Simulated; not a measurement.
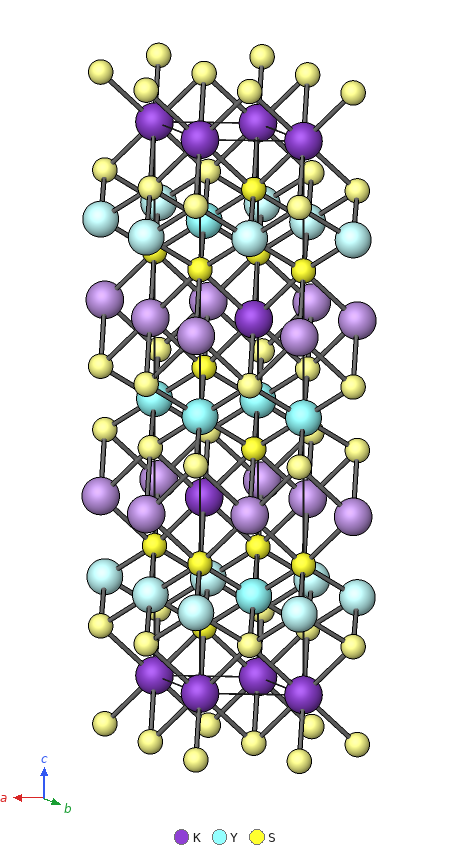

Shown here is a ball-and-stick view of the crystal, taken from a general direction. The outline marks the conventional unit cell. Bonded neighbours in the next cells are drawn too, in fainter colours.

KYS2, space group R-3m (No. 166), a = 4.02 Å, b = 4.02 Å, c = 21.88 Å, α = 90.00°, β = 90.00°, γ = 120.00°.

The calculation used an electronic-structure code, DFT PBE, scalar-relativistic, plane waves, PAW, with a 420 eV plane-wave basis, k-points about 0.20 Å⁻¹ apart, Gaussian smearing of 0.02 eV, no spin polarisation.

### Does it come out as a metal, or with a gap?

A semiconductor at this level, with a gap of 2.34 eV on the k-mesh (the true edges may lie between mesh points, so the gap can be somewhat smaller).

### Give the pressure and its sign.

The computed pressure is 1.2 GPa (compressed: it would expand).

Source of the structure: a measured structure from the Crystallography Open Database. Earlier steps of the study may have refined or changed the cell and positions. It was the input of a calculation with the program.

The PBE single point behind this (4 atoms in its input) took 10 s (wall time) on one thread (processor not recorded). The program was a development build.
